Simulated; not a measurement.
# Geometry relaxation, with input and output: WC (part 3 of 3)

WC (slab, 12 atoms in the cell); DFT PBEsol, scalar-relativistic, plane waves, PAW, no spin polarisation; cutoff 420 eV, 13×9×1 k-mesh, Gaussian smearing of 0.1 eV. The structure derives from an entry of the Crystallography Open Database. It belongs to a series of runs on one base structure; here: (1 0 1) slab, atoms relaxed.

Geometry of the input (Å; fractional positions):
```
2.8984  0.0000  0.0000
-1.4492  3.7810  0.0000
0.0000  0.0000  24.6987
W  0.7204  0.4407  0.3037
C  0.0071  0.0142  0.3163
W  0.4407  0.8815  0.3797
C  0.7275  0.4549  0.3923
W  0.1611  0.3222  0.4557
C  0.4478  0.8956  0.4683
W  0.8815  0.7629  0.5317
C  0.1682  0.3364  0.5443
W  0.6018  0.2036  0.6077
C  0.8885  0.7771  0.6203
W  0.3222  0.6444  0.6837
C  0.6089  0.2178  0.6963
```

Output, continued:
```
  k-point 1: bands = ["-66.9224", "-66.8821", "-66.8377", "-66.8159", "-66.7423", "-66.7301", "-31.5470", "-31.4837", "-31.4710", "-31.4027", "-31.3222", "-31.2622", "-31.1346", "-31.0376", "-30.9591", "-30.9484", "-30.8977", "-30.8709", "-30.8532", "-30.8455", "-30.7964", "-30.7663", "-30.7473", "-30.7129", "-7.0744", "-6.3092", "-5.1692", "-4.2684", "-4.1127", "-3.6513", "0.2239", "0.5208", "0.9512", "1.6936", "2.3641", "2.9370", "2.9448", "3.0521", "3.2204", "3.3348", "3.5004", "3.6220", "3.8209", "3.8832", "3.9434", "4.1890", "4.4761", "4.8726", "5.2040", "5.5051", "5.9299", "6.3778", "6.8170", "7.5295", "7.8605", "7.9427", "8.5134", "8.8343", "8.8463", "9.1317", "9.9497", "10.1160", "10.1197", "10.8881", "11.0891", "11.1038"]
  k-point 2: bands = ["-66.9203", "-66.8772", "-66.8342", "-66.8190", "-66.7439", "-66.7350", "-31.5829", "-31.5395", "-31.4787", "-31.4443", "-31.3209", "-31.2774", "-31.1234", "-31.0230", "-30.9651", "-30.9424", "-30.8885", "-30.8761", "-30.8463", "-30.8234", "-30.8064", "-30.7460", "-30.7356", "-30.6928", "-6.6333", "-5.9111", "-4.8408", "-4.1133", "-3.9293", "-3.4140", "-0.0198", "0.1002", "0.5321", "1.0697", "1.9022", "2.8157", "2.9845", "3.2097", "3.2717", "3.5213", "3.8180", "3.8223", "4.1361", "4.1401", "4.2356", "4.4449", "4.7166", "4.8556", "5.4762", "5.5335", "5.7572", "6.3744", "6.5436", "7.0275", "7.4460", "7.4637", "8.0005", "8.3775", "9.0085", "9.1103", "9.7068", "9.9399", "10.3208", "10.8641", "10.9268", "11.1895"]
  k-point 58: bands = ["-66.8895", "-66.8383", "-66.7987", "-66.7956", "-66.7162", "-66.7125", "-31.5918", "-31.5494", "-31.5292", "-31.4829", "-31.4482", "-31.4062", "-31.3702", "-31.3295", "-31.2482", "-31.1807", "-31.1046", "-31.0509", "-30.9785", "-30.9595", "-30.9387", "-30.8887", "-30.8335", "-30.7796", "-4.3347", "-4.2023", "-4.1332", "-3.9510", "-3.5246", "-2.9053", "-0.0165", "0.1812", "0.4286", "0.6161", "0.9292", "1.2694", "1.6715", "2.1140", "2.8535", "2.9055", "3.1517", "3.4508", "3.6124", "3.8537", "4.0467", "4.5496", "5.0338", "5.4207", "5.6399", "5.8480", "6.1093", "6.2749", "6.6218", "7.3117", "8.1979", "8.5849", "9.0094", "9.1068", "9.7609", "10.6922", "10.8724", "11.1755", "11.2758", "11.6066", "11.7453", "11.8517"]
--- Relaxed structure (6 steps of the walk, 6 accepted, 0 SCFs on fresh bases) ---
  F+E_penalty+E_count = -63016.61460891 eV   max|allowed force component| = 1.826e-3 eV/Å
  atoms:
    - { symbol: W, position: [0.7182109071350581, 0.4360899185887042, 0.3073186495927977] }
    - { symbol: C, position: [0.007879285384409846, 0.015841035568987426, 0.31619236534080825] }
    - { symbol: W, position: [0.4412624252561623, 0.8825638492429017, 0.37977997403738123] }
    - { symbol: C, position: [0.7270771435268073, 0.4539358294222521, 0.3915751027524312] }
    - { symbol: W, position: [0.16067538746239024, 0.321162466091463, 0.45573818572346325] }
    - { symbol: C, position: [0.4476104768423648, 0.895083321605997, 0.4682318647395326] }
    - { symbol: W, position: [0.879988814254732, 0.7598903201487619, 0.5315802044366351] }
    - { symbol: C, position: [0.16838331669034423, 0.33664707668586763, 0.5444299726889751] }
    - { symbol: W, position: [0.6013041277041482, 0.20271369665788622, 0.6082386351754476] }
    - { symbol: C, position: [0.8851400152559779, 0.7703140890241074, 0.6200010081608784] }
    - { symbol: W, position: [0.3171577433970448, 0.6345634570360073, 0.6828808907231438] }
    - { symbol: C, position: [0.6208993113405598, 0.24237284842706389, 0.6940331466285046] }
```

Trajectory as extended XYZ (Å, eV, eV/Å), 6 frames, from step=1 to step=6:
```
12
Lattice="2.8984 0.0000 0.0000 -1.4492 3.7810 0.0000 0.0000 0.0000 24.6987" Properties=species:S:1:pos:R:3:forces:R:3 step=1 energy=-63016.38889
W     1.4492    1.6664    7.5000    0.0061  -0.2555   1.8125
C     0.0000    0.0536    7.8129   -0.0110   0.1092  -0.3064
W     0.0000    3.3328    9.3772    0.0042   0.2691  -0.5118
C     1.4492    1.7200    9.6900    0.0014  -0.0744  -0.8695
W     0.0000    1.2181   11.2543    0.0008   0.0291  -0.0690
C     0.0000    3.3864   11.5672   -0.0020  -0.0237  -0.0752
W     1.4492    2.8845   13.1315   -0.0014  -0.2393  -0.0479
C     0.0000    1.2718   13.4444   -0.0008   0.2113  -0.0612
W     1.4492    0.7699   15.0087   -0.0057   0.3445   0.9881
C     1.4492    2.9381   15.3215    0.0056  -0.5153   0.0802
W     0.0000    2.4363   16.8859    0.0006  -1.0639  -0.2102
C     1.4492    0.8235   17.1987    0.0022   1.2089  -0.7296
12
Lattice="2.8984 0.0000 0.0000 -1.4492 3.7810 0.0000 0.0000 0.0000 24.6987" Properties=species:S:1:pos:R:3:forces:R:3 step=2 energy=-63016.53018
W     1.4491    1.6530    7.6417   -0.0166  -0.0314  -1.0403
C    -0.0007    0.0468    7.8039    0.0256   0.3185   0.0788
W    -0.0002    3.3512    9.3590   -0.0125  -0.2439   1.0303
C     1.4491    1.7351    9.7069   -0.0011  -0.1767  -0.3652
W    -0.0002    1.2162   11.2533    0.0045  -0.0069   0.1198
C    -0.0003    3.3823   11.5508    0.0016   0.0318   0.1349
W     1.4489    2.8684   13.1147    0.0003   0.0679   0.2084
C    -0.0002    1.2653   13.4454    0.0026   0.1115  -0.1136
W     1.4492    0.7660   15.0239    0.0022   0.1232  -0.2655
C     1.4498    2.9134   15.3009    0.0007  -0.0647   0.0566
W     0.0008    2.4293   16.8479   -0.0031  -0.8161   0.3279
C     1.4501    0.8745   17.1436   -0.0043   0.6865  -0.1720
12
Lattice="2.8984 0.0000 0.0000 -1.4492 3.7810 0.0000 0.0000 0.0000 24.6987" Properties=species:S:1:pos:R:3:forces:R:3 step=3 energy=-63016.60143
W     1.4489    1.6486    7.5996    0.0086  -0.0547  -0.1791
C    -0.0001    0.0497    7.8077   -0.0070   0.1231   0.0130
W    -0.0002    3.3372    9.3757   -0.0022  -0.0171   0.2012
C     1.4491    1.7164    9.6790    0.0016  -0.0092  -0.1128
W     0.0001    1.2177   11.2524   -0.0018  -0.0508   0.1404
C    -0.0001    3.3852   11.5651    0.0011   0.0288  -0.0303
W     1.4491    2.8785   13.1293    0.0015  -0.0499  -0.0402
C     0.0000    1.2777   13.4450    0.0024   0.0203  -0.0058
W     1.4491    0.7715   15.0226    0.0027  -0.0142  -0.0395
C     1.4496    2.9131   15.3149   -0.0008   0.0407  -0.0221
W     0.0002    2.4161   16.8623   -0.0002  -0.4697   0.0831
C     1.4495    0.8897   17.1389   -0.0058   0.4531  -0.0083
12
Lattice="2.8984 0.0000 0.0000 -1.4492 3.7810 0.0000 0.0000 0.0000 24.6987" Properties=species:S:1:pos:R:3:forces:R:3 step=4 energy=-63016.61397
W     1.4497    1.6476    7.5904    0.0000   0.0067  -0.0167
C    -0.0001    0.0594    7.8082   -0.0004  -0.0032   0.0103
W     0.0000    3.3361    9.3799    0.0002  -0.0044   0.0018
C     1.4495    1.7162    9.6697    0.0010  -0.0117   0.0379
W     0.0003    1.2124   11.2576    0.0005   0.0492  -0.0644
C     0.0003    3.3846   11.5639   -0.0013  -0.0298   0.0201
W     1.4494    2.8719   13.1304    0.0005   0.0717  -0.0165
C     0.0003    1.2764   13.4443   -0.0023  -0.0784   0.0697
W     1.4490    0.7665   15.0248    0.0010   0.0222  -0.0608
C     1.4492    2.9143   15.3153   -0.0005  -0.0235  -0.0418
W    -0.0006    2.3987   16.8648    0.0038   0.0227   0.0714
C     1.4484    0.9173   17.1429   -0.0024  -0.0198  -0.0125
12
Lattice="2.8984 0.0000 0.0000 -1.4492 3.7810 0.0000 0.0000 0.0000 24.6987" Properties=species:S:1:pos:R:3:forces:R:3 step=5 energy=-63016.61448
W     1.4497    1.6491    7.5909   -0.0001   0.0017  -0.0050
C    -0.0001    0.0603    7.8100    0.0002  -0.0013  -0.0009
W     0.0000    3.3373    9.3803   -0.0002   0.0011  -0.0051
C     1.4496    1.7165    9.6721   -0.0004   0.0042  -0.0120
W     0.0003    1.2151   11.2551   -0.0003  -0.0189   0.0410
C     0.0001    3.3839   11.5648    0.0006   0.0176  -0.0024
W     1.4493    2.8742   13.1292    0.0001  -0.0408  -0.0032
C     0.0001    1.2717   13.4482    0.0007   0.0349  -0.0386
W     1.4490    0.7667   15.0219    0.0004  -0.0162   0.0242
C     1.4492    2.9118   15.3123   -0.0008   0.0119   0.0161
W    -0.0003    2.3992   16.8664   -0.0001  -0.0050  -0.0176
C     1.4485    0.9156   17.1412   -0.0001   0.0109   0.0035
12
Lattice="2.8984 0.0000 0.0000 -1.4492 3.7810 0.0000 0.0000 0.0000 24.6987" Properties=species:S:1:pos:R:3:forces:R:3 step=6 energy=-63016.61461
W     1.4497    1.6489    7.5904    0.0001  -0.0002   0.0001
C    -0.0001    0.0599    7.8095   -0.0002   0.0005  -0.0002
W    -0.0001    3.3370    9.3801    0.0002  -0.0012   0.0009
C     1.4495    1.7163    9.6714    0.0001   0.0010   0.0000
W     0.0003    1.2143   11.2561    0.0001  -0.0001  -0.0018
C     0.0002    3.3843   11.5647   -0.0002  -0.0005  -0.0002
W     1.4493    2.8731   13.1293   -0.0002   0.0004   0.0008
C     0.0002    1.2729   13.4467   -0.0002   0.0002   0.0008
W     1.4491    0.7665   15.0227   -0.0002   0.0005  -0.0004
C     1.4492    2.9126   15.3132    0.0003  -0.0013  -0.0011
W    -0.0004    2.3993   16.8663    0.0003   0.0013   0.0008
C     1.4484    0.9164   17.1417   -0.0001  -0.0007   0.0002
```

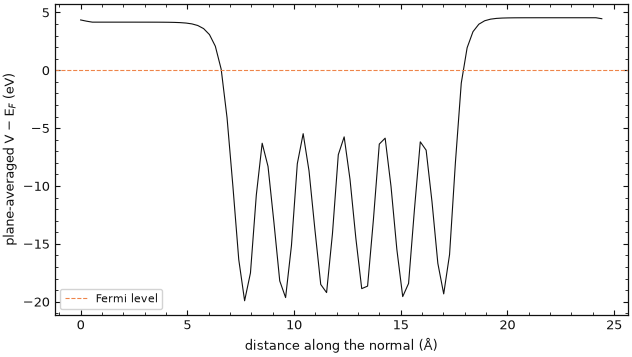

Fig. 1: Plane average of the electrostatic potential energy of an electron across the cell, from the Fermi level. The vacuum level lies 4.55 eV above the Fermi level on the upper side and 4.17 eV on the lower.

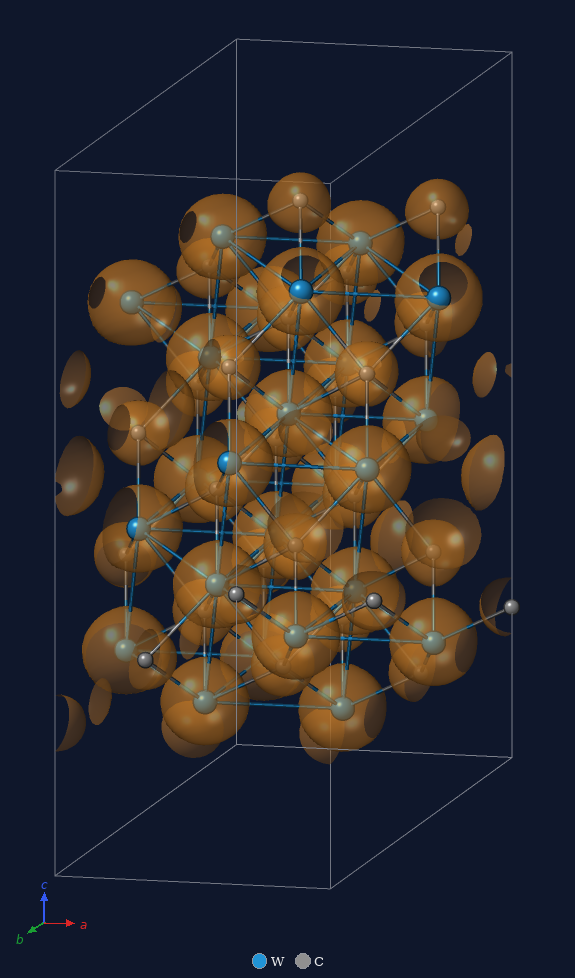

Fig. 2: Isosurface of the valence charge density (pseudo) at 1 e/Å³ (orange), seen at an oblique angle. Sticks mark near contacts. At this value the density breaks into separate islands; it holds about 60 % of the electrons treated as valence (semicore included). It is pinched off along the W–C (2.08 Å), W–W (2.75 Å), W–C (2.12 Å) and W–C (2.17 Å) contacts. On the grid the lowest density along these lines, outside the cores, is 0.83 e/Å³ (W–C, 2.08 Å), 0.42 e/Å³ (W–W, 2.75 Å), 0.73 e/Å³ (W–C, 2.12 Å) and 0.68 e/Å³ (W–C, 2.17 Å). In a PAW calculation such maps are meaningful between the atoms, not at the nuclei.

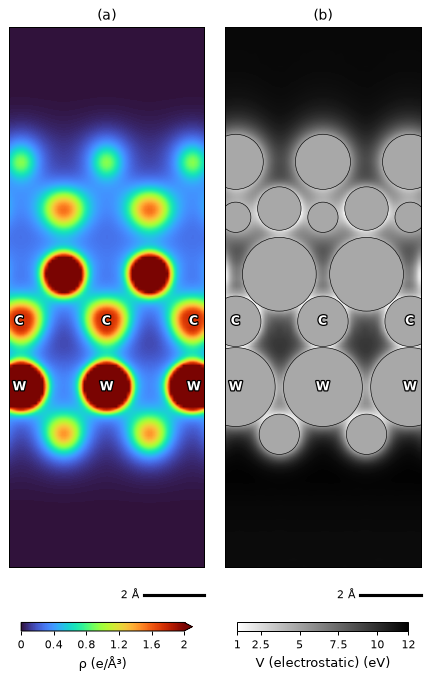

Fig. 3: (a) valence charge density (pseudo); (b) electrostatic potential (local pseudopotential plus Hartree) felt by an electron on the (010) plane of the calculation cell, a cut from vacuum to vacuum. Grey discs, where drawn, cover atomic cores. W–C (2.19 Å): ρ is about 0.68 e/Å³ halfway. W–W (2.90 Å): ρ at the midpoint is about 0.35 e/Å³. The density dies away to nearly zero in the vacuum.

The PBEsol relaxation behind this (12 atoms in its input) needed 5 min of wall time on one thread of AMD EPYC 9R45 (Zen 5), with a peak memory of 1 GiB. Launch command: `dft run input.yaml --threads 1 --pin off --max-ram 2560MiB --backend cpu --events-out ev --progress --plain --runs-dir out`. The host was shared, and the program was a development build.
